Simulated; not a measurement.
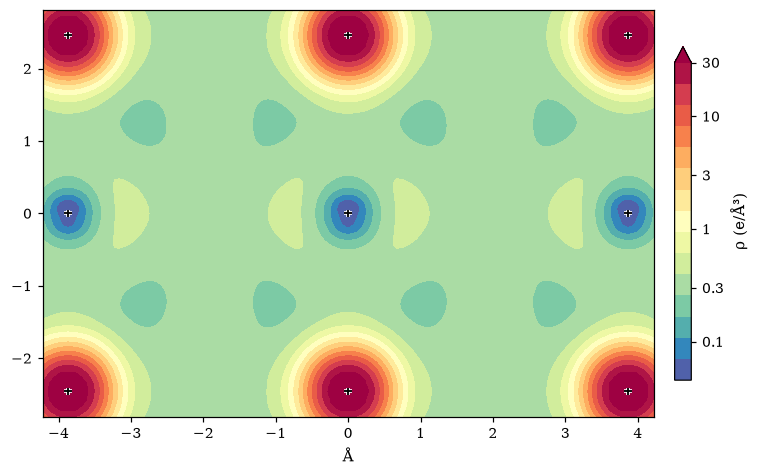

The valence charge density (pseudo) on a plane through atoms (crosses mark nuclei in the plane).

Level of theory: DFT PBEsol, scalar-relativistic, plane waves, PAW.

Candidates:
A. NiAu, a = 7.08 Å, b = 7.10 Å, c = 7.14 Å, α = 107.16°, β = 108.42°, γ = 112.59°. Space group P1; a generated structure, not necessarily the stable one; spin-polarised.
B. InP, a = 4.15 Å, b = 4.15 Å, c = 6.81 Å, α = 90.00°, β = 90.00°, γ = 120.00°. Space group P6₃mc; a structure from a database of computed crystals, not necessarily the ambient phase.
C. SiNi2, a = 3.87 Å, b = 3.87 Å, c = 4.92 Å, α = 90.00°, β = 90.00°, γ = 120.00°. Space group P6₃/mmc; computed without spin polarisation.

> Which system is this?

Candidate C: SiNi2 on the (100) plane of the conventional cell, which holds Si and Ni. Si–Ni (2.46 Å): ρ at the midpoint is about 0.36 e/Å³.

Wall times: PBEsol cell relaxation (2 runs, 4 to 6 atoms), 70 to 73 s each on one thread; PBEsol single point (20 atoms), 11 min on 4 threads. They ran on various AMD EPYC and Arm Neoverse processors. This isn't a like-for-like benchmark. The hosts were shared with other jobs. The program was a development build.
